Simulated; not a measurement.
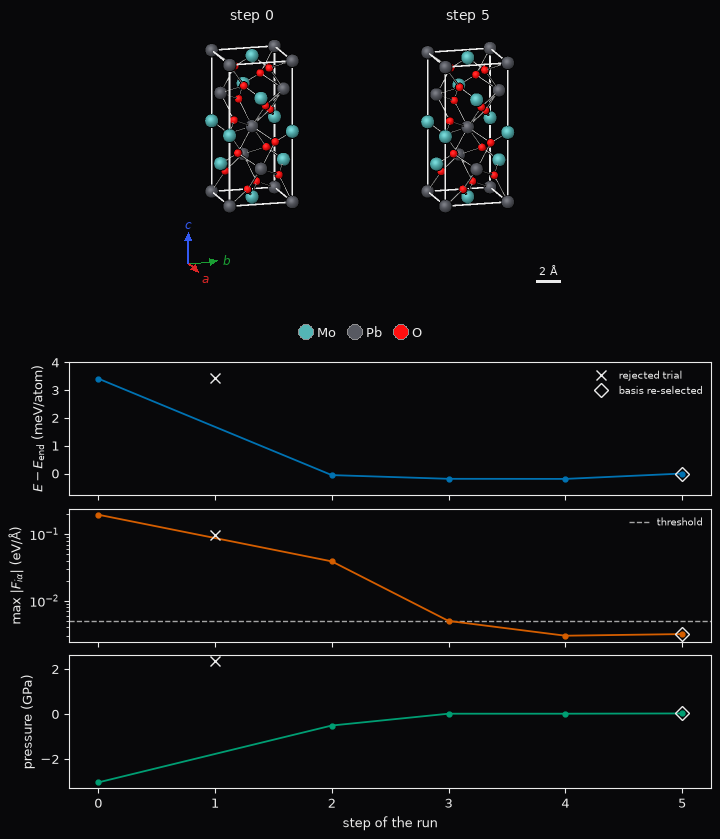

First and last geometry of a relaxation of solid MoPbO4 (built on the measured structure type), with the history of the run. Style: ball-and-stick. Shown: the conventional cell (2 times the calculation's cell), slightly off an axis. Lengths and directions refer to the drawn axes.

Theory: DFT, r2SCAN+rVV10, plane waves, PAW.

Input
```yaml
crystal:
  lattice:
    - [-2.7313542144, 2.7313542144, 6.0767915733]
    - [2.7313542144, -2.7313542144, 6.0767915733]
    - [2.7313542144, 2.7313542144, -6.0767915733]
  atoms:
    - { symbol: Mo, position: [0.25, 0.75, 0.5] }
    - { symbol: Mo, position: [0.5, 0.5, 0.0] }
    - { symbol: Pb, position: [0.75, 0.25, 0.5] }
    - { symbol: Pb, position: [0.0, 0.0, 0.0] }
    - { symbol: O, position: [0.0309650985, 0.9036699692, 0.5966854717] }
    - { symbol: O, position: [0.6536699692, 0.5569844975, 0.3727048708] }
    - { symbol: O, position: [0.3069844975, 0.4342796268, 0.4033145283] }
    - { symbol: O, position: [0.1842796268, 0.2809650985, 0.6272951292] }
    - { symbol: O, position: [0.7190349015, 0.3463300308, 0.9033145283] }
    - { symbol: O, position: [0.0963300308, 0.6930155025, 0.1272951292] }
    - { symbol: O, position: [0.4430155025, 0.8157203732, 0.0966854717] }
    - { symbol: O, position: [0.5657203732, 0.9690349015, 0.8727048708] }
kpoints:
  mp_grid: { grid: [6, 6, 6] }
hamiltonian:
  xc: r2scan
  dispersion: rvv10
scf:
  occupations: { method: fermi_dirac, width: 0.02 }
relax:
  f_tol: 0.005
  cell: {}
output:
  write_density: true
  write_potential: true
  elf: true
  volumetric_format: npy
```

Launched with:
```bash
dft run input.yaml --threads 4 --pin off --max-ram 7372MiB --backend cpu --events-out ev --progress --plain --runs-dir out
```

Question: Read the history and describe the run.

Answer: It converged. Over 3 accepted moves (5 points after the start) the energy falls by 3.4 meV per atom. The largest force component goes from 0.2 to 0.0032 eV/Å. Pressure: −3.04 GPa at the start and 0.03 GPa at the end. The line search rejected the trial step at point 1 of the run, counted from 0. The SCF was repeated once at an unchanged geometry on a basis and grid sized afresh for the cell, which shifted the energy by 0.2 meV per atom at most. The largest moves relative to the cell, 0.022 Å, are those of 8 atoms (O5, O6, O7, O8 and others). O12 goes along [3 −1 1]. Pb and Mo stay in place. Cell: a = b 5.463 → 5.427 Å (−0.7 %), c 12.154 → 11.968 Å (−1.5 %). Volume −2.8 %. Some distances before and after: Pb3–O11 2.624 → 2.593 Å, Pb3–O10 2.642 → 2.617 Å, Mo1–O10 1.784 → 1.776 Å. The space group stays I4_1/a (No. 88). Cost: 67 s on 4 threads of Intel(R) Xeon(R) 6975P-C (Granite Rapids) (shared host), peak memory 1.9 GiB.
